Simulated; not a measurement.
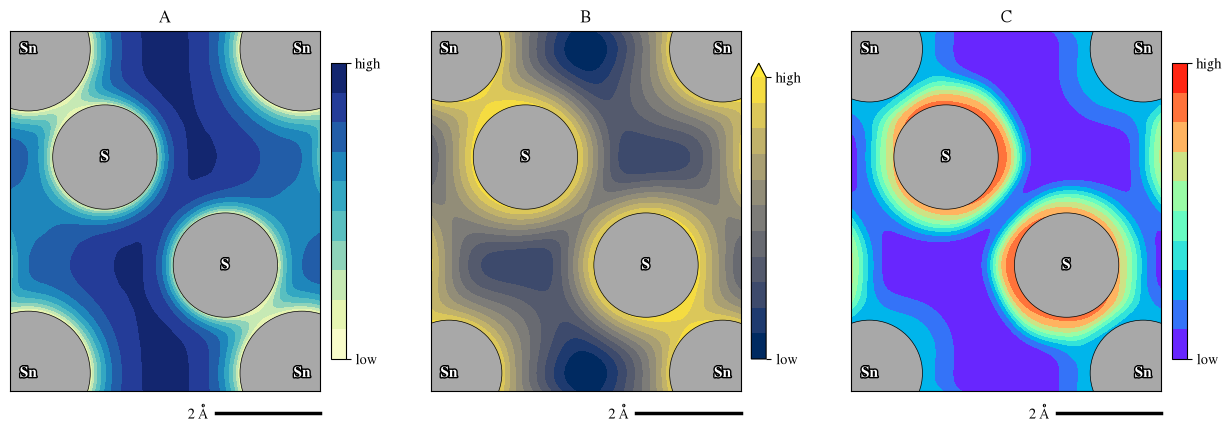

SnS2: 3 fields on the (110) plane of the conventional cell, with unlabelled colour scales. Grey discs cover the atomic cores.

Space group P-3m1; computed pressure about 6 GPa in this cell.

These are results of an electronic-structure code, DFT LDA, scalar-relativistic, plane waves, PAW, not measurements.

Q: Match the panels to the quantities (electron localisation function, electrostatic potential energy of an electron and valence pseudo-density).

A: Panel A: electrostatic potential energy of an electron (low next to the atoms, rising into the space between them). Panel B: valence pseudo-density. Panel C: electron localisation function. From the grid: Sn–S (2.53 Å): ρ is about 0.47 e/Å³ halfway; the ELF peaks at about 0.85 in the valence shell of S, 0.8 Å from its nucleus, and is about 0.55 at the midpoint.

Cost: the LDA cell relaxation behind this (3 atoms in its input) took 23 s of wall time on one thread of Arm Neoverse V1, with a peak memory of 0.4 GiB. The host was shared, and the program was a development build.
